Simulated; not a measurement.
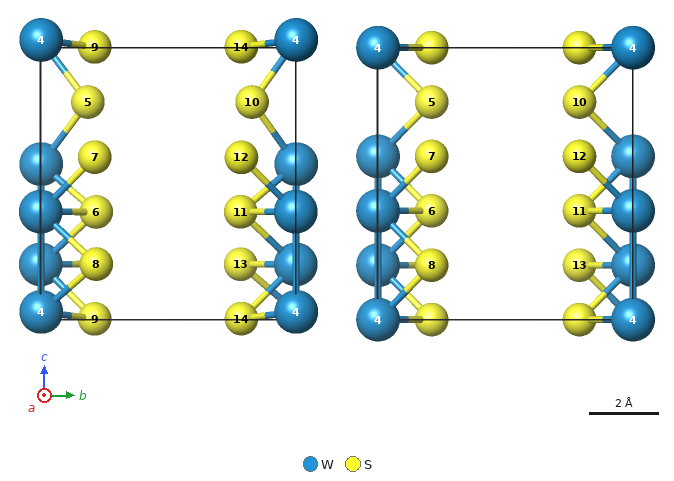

Two geometries of a defect cell of composition W2S5 (coarse preliminary run), drawn at one scale. One is the start of a relaxation, the other its converged end. The picture is a ball-and-stick view of the cell of the calculation, seen along the a axis.

Method: DFT PBE, scalar-relativistic, plane waves, PAW. (plane-wave cutoff 420 eV; k-point mesh 1 × 1 × 1; occupations gaussian; smearing width 0.01 eV; collinear spin; atoms relaxed in a fixed cell; force threshold 0.025 eV/Å; at most 45 steps)

Q: Which geometry has the lower energy?

A: The left one is the relaxed one. Case: W vacancy (site a), charge +0, atoms relaxed at the host's cell. The energy falls by 0.385 eV per cell of the calculation in 14 accepted moves (18 points after the start). Largest force component: 0.92 eV/Å at the start, 0.016 eV/Å at the end. The line search rejected the trial steps at points 10, 12, 14, 17 of the run, counted from 0. The atom that moves furthest is an S atom (0.29 Å along [−2 3 0]). By element the largest moves are S 0.29 Å, W 0.25 Å. The cell stays as it was. Among the contacts that change: S–S 3.142 → 2.665 Å, W–W 3.188 → 3.641 Å, W–W 3.188 → 2.940 Å, W–W 3.188 → 2.962 Å. Bond angles that change, for instance: W–S–W 82.4° → 97.3°, W–S–W 82.4° → 74.4°, W–S–W 82.4° → 76.7°. The program noted that the starting moments weren't kept. The run took 77 s on 4 threads of Arm Neoverse N1, with other jobs on the host, peak memory 0.55 GiB.

Limits of the set-up: the periodic images lie only 5.5 Å apart, so the values are limited by the cell's size.
